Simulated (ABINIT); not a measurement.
## Run report: Bi2TeSe2, geometry relaxation (part 4 of 4)

The same run, continued: Bi2TeSe2 (R-3m, 5 atoms in the cell); Kohn-Sham DFT of a periodic cell, LDA, JTH PAW LDA v2.0 (ABINIT 10.8.3); cutoff 816.34 eV, 5×5×5 k-mesh, fermi-dirac of 0.05 eV. The structure derives from an entry of the Crystallography Open Database. The run did not end well.

Geometry of the input (Å; fractional positions):
```
2.0915  1.2075  9.7123
-2.0915  1.2075  9.7123
0.0000  -2.4151  9.7123
Bi 0.6019  0.6019  0.6019
Bi 0.3981  0.3981  0.3981
Te 0.0000  0.0000  0.0000
Se 0.7884  0.7884  0.7884
Se 0.2116  0.2116  0.2116
```

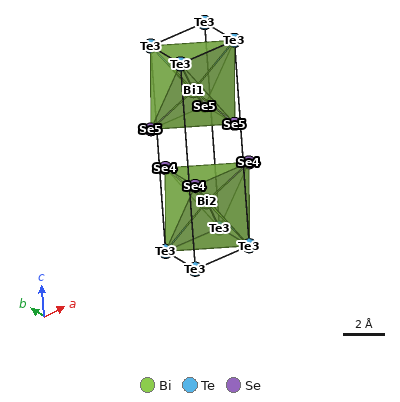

*The geometry at step 5 of the log (polyhedral view of the reduced cell, seen slightly off an axis; polyhedra are completed across the faces of the cell; atoms are numbered from 1 in the order of the input).*

Trajectory as extended XYZ, continued:
```
5
Lattice="2.0962 1.2103 9.7630 -2.0962 1.2103 9.7630 0.0000 -2.4205 9.7630" Properties=species:S:1:pos:R:3:forces:R:3 step=3 energy=-4695.68387
Bi    0.0000    0.0000   17.4914    0.0000   0.0000  -0.0756
Bi    0.0000    0.0000   11.7975    0.0000   0.0000   0.0756
Te    0.0000    0.0000    0.0000    0.0000   0.0000   0.0000
Se    0.0000    0.0000   23.0477    0.0000   0.0000   0.2631
Se    0.0000    0.0000    6.2412    0.0000   0.0000  -0.2631
5
Lattice="2.1004 1.2127 9.8294 -2.1004 1.2127 9.8294 0.0000 -2.4254 9.8294" Properties=species:S:1:pos:R:3:forces:R:3 step=4 energy=-4695.69381
Bi    0.0000    0.0000   17.5985    0.0000   0.0000  -0.0738
Bi    0.0000    0.0000   11.8898    0.0000   0.0000   0.0738
Te    0.0000    0.0000    0.0000    0.0000   0.0000   0.0000
Se    0.0000    0.0000   23.2243    0.0000   0.0000   0.1203
Se    0.0000    0.0000    6.2639    0.0000   0.0000  -0.1203
5
Lattice="2.0999 1.2124 9.8379 -2.0999 1.2124 9.8379 0.0000 -2.4248 9.8379" Properties=species:S:1:pos:R:3:forces:R:3 step=5 energy=-4695.69531
Bi    0.0000    0.0000   17.6099    0.0000   0.0000  -0.0607
Bi    0.0000    0.0000   11.9038    0.0000   0.0000   0.0607
Te    0.0000    0.0000    0.0000    0.0000   0.0000   0.0000
Se    0.0000    0.0000   23.2491    0.0000   0.0000   0.1085
Se    0.0000    0.0000    6.2647    0.0000   0.0000  -0.1085
5
Lattice="2.0927 1.2082 9.8675 -2.0927 1.2082 9.8675 0.0000 -2.4165 9.8675" Properties=species:S:1:pos:R:3:forces:R:3 step=6 energy=-4695.70349
Bi    0.0000    0.0000   17.6419    0.0000   0.0000  -0.0005
Bi    0.0000    0.0000   11.9606    0.0000   0.0000   0.0005
Te    0.0000    0.0000    0.0000    0.0000   0.0000   0.0000
Se    0.0000    0.0000   23.3493    0.0000   0.0000   0.0604
Se    0.0000    0.0000    6.2532    0.0000   0.0000  -0.0604
```

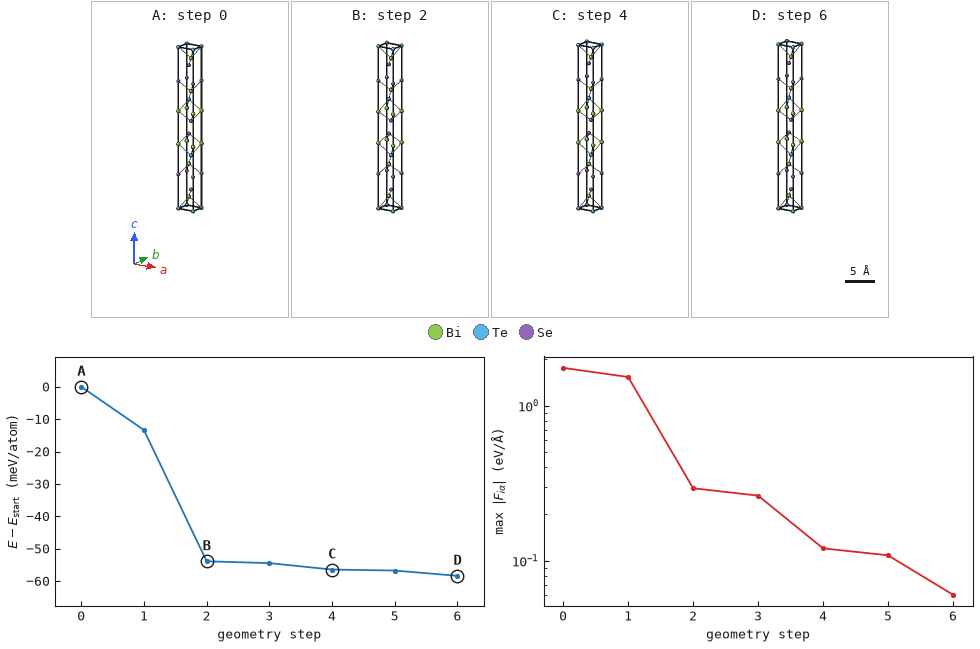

*Frames of the relaxation (ball-and-stick view of the cell 3 times as large as that of the calculation, set on its symmetry axes, seen slightly off an axis) above the curves, on which the letters mark them (steps are counted from 0).*

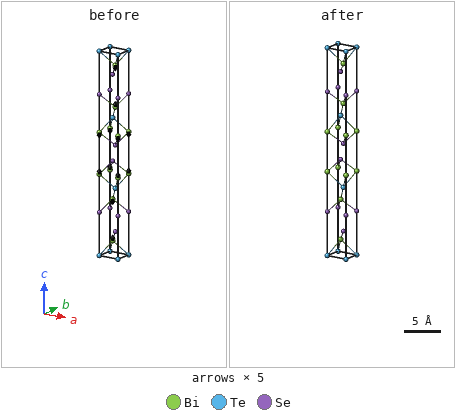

*Before (left) and after (right) the relaxation, at one scale (ball-and-stick view of the cell 3 times as large as that of the calculation, set on its symmetry axes, seen slightly off an axis). The black arrows give the displacements (without the part carried along by the change of the cell), magnified 5 times.*

The run was cut off at its time limit before it had confirmed the relaxation, so the last structure need not be the relaxed one. The energy falls by 58.4 meV per atom in 6 geometry steps. Largest force component: 1.8 eV/Å at the start, 0.06 eV/Å at the end. The largest moves relative to the cell, 0.18 Å, are those of Bi1 and Bi2. By element the largest moves are Bi 0.18 Å, Se 0.01 Å. Te stays in place. The volume changes by +1.7 %, with a = b 4.183 → 4.185 Å (+0.1 %), c 29.137 → 29.602 Å (+1.6 %). Among the contacts that change: Bi1–Te3 3.064 → 3.197 Å, Bi1–Se5 2.931 → 2.855 Å. Among the angles that change: Te3–Bi1–Se5 176.5° → 171.3°, Te3–Bi1–Te3 86.1° → 81.8°, Bi1–Te3–Bi1 86.1° → 81.8°. The space group stays R-3m (No. 166). (Atoms are counted from 1 in the order of the input.)

Run time: the LDA cell relaxation behind this (5 atoms in its input) was stopped at its time limit after 43 min of wall time on 4 MPI ranks of Intel Xeon Platinum 8488C (Sapphire Rapids). Launch command: `mpirun --bind-to none -np 4 abinit run.abi > log 2>&1`. The host was shared with other jobs.
